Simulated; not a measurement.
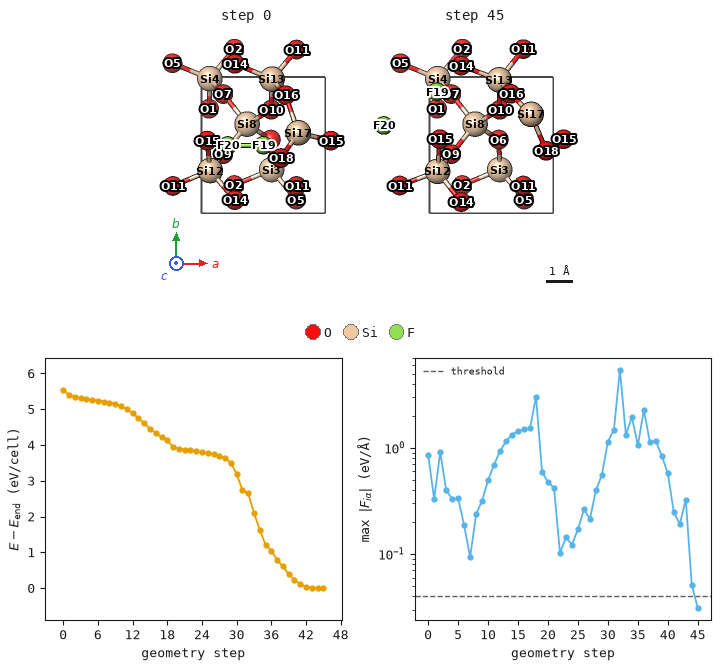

First and last geometry of a constrained relaxation of a slab of composition Si₃O₆F (cut from the P3_221 phase), with the history of the run. A ball-and-stick model of the cell of the calculation, outlined in the plane, without the vacuum (origin shifted), seen along the c axis.

Case: 1 F2 a cell, flat, over a bridge O-Si site. The slab is the (1 0 0) face of SiO2 with F2 on it. 9 atoms are held fixed.

These are results of an electronic-structure code, DFT PBE+D3(BJ), scalar-relativistic, plane waves, PAW, not measurements.

Input
```yaml
crystal:
  lattice:
    - [4.9152816296, 0.0, 0.0]
    - [0.0, 5.4220874143, 0.0]
    - [0.0, 0.0, 25.926851909]
  atoms:
    - { symbol: O, position: [0.7268435887, 0.779771652, 0.3085604078] }
    - { symbol: O, position: [0.931090104, 0.220228348, 0.3309163331] }
    - { symbol: Si, position: [0.2330595199, 0.3333333333, 0.3401057702] }
    - { symbol: Si, position: [0.7330595199, 0.0, 0.3512311528] }
    - { symbol: O, position: [0.431090104, 0.1131049854, 0.3604205899] }
    - { symbol: O, position: [0.2268435887, 0.5535616813, 0.3827765151] }
    - { symbol: O, position: [0.8420663073, 0.8868950146, 0.4054042375] }
    - { symbol: Si, position: [0.0338809602, 0.6666666667, 0.4277601627] }
    - { symbol: O, position: [0.8420663073, 0.4464383187, 0.4501160878] }
    - { symbol: O, position: [0.2297436826, 0.7728703875, 0.4730611379] }
    - { symbol: O, position: [0.433986764, 0.2133528135, 0.4937531784] }
    - { symbol: Si, position: [0.7357008884, 0.3264992191, 0.5037831734] }
    - { symbol: Si, position: [0.236408118, -0.0036165836, 0.5154428434] }
    - { symbol: O, position: [0.9351925406, 0.1092187522, 0.5236434853] }
    - { symbol: O, position: [0.7115868539, 0.545843048, 0.5471299067] }
    - { symbol: O, position: [0.3462162775, 0.8785310264, 0.5693517639] }
    - { symbol: Si, position: [0.4484226511, 0.6031593992, 0.5837795984] }
    - { symbol: O, position: [0.3070007285, 0.4178739687, 0.6187889346] }
    - { symbol: F, position: [1.1655939618, 0.5119262942, 0.6997860417] }
    - { symbol: F, position: [0.8777116898, 0.510516684, 0.6997860417] }
basis:
  ecutwfc: 420
kpoints:
  mp_grid: { grid: [3, 3, 1] }
hamiltonian:
  xc: pbe
  dispersion: d3bj
scf:
  occupations: { method: gaussian, width: 0.05 }
output:
  forces: true
  eigenvalues: true
  write_density: true
  write_potential: true
  elf: true
  volumetric_format: npy
relax:
  adjacent_minimum: "off"
  f_tol: 0.04
  max_steps: 100
  constraints: [{ sites: [0, 1, 2, 3, 4, 5, 6, 7, 8] }]
efield:
  axis: 3
  dipole_correction: true
  ramp_width: 0.04
```

Launched with:
```bash
dft run input.yaml --threads 2 --pin off --max-ram 6144MiB --backend cpu --events-out ev --progress --plain --runs-dir out
```

Question: Read the history and describe the run.

Answer: It converged. The largest move is that of F19, 3.46 Å at 61° to the normal (−c side). By element the largest moves are F 3.46 Å, O 1.66 Å, Si 1.09 Å. The cell doesn't change. Some distances before and after: Si17–F19 4.660 → 1.580 Å, Si17–F20 3.708 → 1.579 Å, O15–O18 2.809 → 1.491 Å, F19–F20 1.415 → 2.576 Å. New near contacts form: O15–O18 (2.81 → 1.49 Å), Si17–F19 (4.66 → 1.58 Å), Si17–F20 (3.71 → 1.58 Å). Near contacts open: F19–F20 (1.42 → 2.58 Å), O15–Si17 (1.63 → 2.44 Å). Among the angles between lasting bonds that change: Si13–O16–Si17 131.5° → 160.0°, O16–Si17–O18 127.2° → 112.6°, O9–Si12–O15 108.7° → 101.6°. After 45 geometry steps the energy has fallen by 5.549 eV per cell of the calculation. Largest force component left free by the constraints: 0.85 eV/Å at the start, 0.031 eV/Å at the end. The run may lie on a higher electronic state than the lowest, so the end point isn't shown to be the ground-state structure.

Limits of the set-up: the periodic images lie only 4.9 Å apart, so the values are limited by the cell's size.

The PBE+D3(BJ) relaxation behind this (20 atoms in its input) needed 18 min (wall time) on 2 threads of Arm Neoverse V2, with a peak memory of 1.2 GiB. The host was shared, so the time is rough. The program was a development build.
